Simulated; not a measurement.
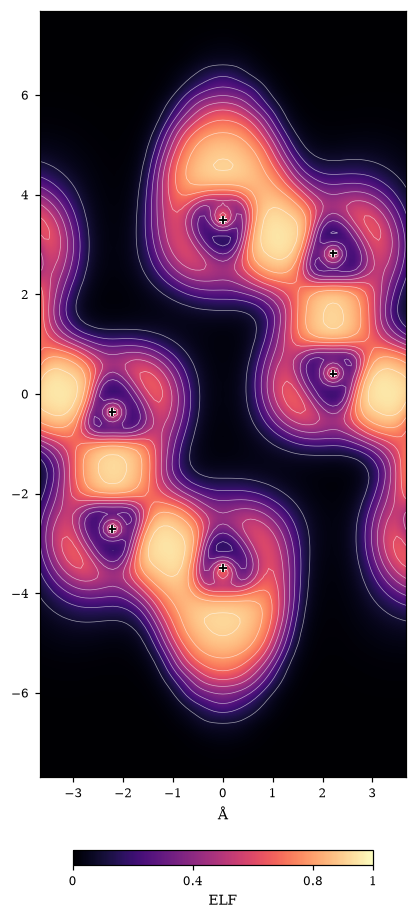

The ELF on a plane through atoms (crosses mark nuclei in the plane).

Theory: DFT PBEsol, scalar-relativistic, plane waves, PAW.

Candidates:
A. Ta2O5, a = 5.24 Å, b = 5.24 Å, c = 9.58 Å, α = 90.00°, β = 90.00°, γ = 90.00°. Space group I4/mmm; a cell that goes back to a database of computed crystals (as listed there, or changed since), not necessarily the ambient phase.
B. Si (slab), a = 3.84 Å, b = 3.84 Å, c = 24.06 Å, α = 90.00°, β = 90.00°, γ = 120.00°. Relaxed with some atoms or directions held in place (force components of up to 0.8 eV/Å remain).
C. NbAs2, a = 9.33 Å, b = 3.36 Å, c = 7.77 Å, α = 90.00°, β = 119.38°, γ = 90.00°. Space group C2/m.

### Which system is this?

Candidate B: Si on the (110) plane of the calculation cell, a cut from vacuum to vacuum, which holds Si. Si–Si (2.32 Å): the ELF peaks at about 0.95 between the atoms. Si–Si (2.41 Å): the ELF peaks at about 0.90 between the atoms.

Cost: 3 timed runs behind this (inputs of 6 to 12 atoms) took 26 s to 2.2 min of wall time each, on 1 to 2 threads of various Arm Neoverse and Intel Xeon processors. The hosts were shared, and the program was a development build.
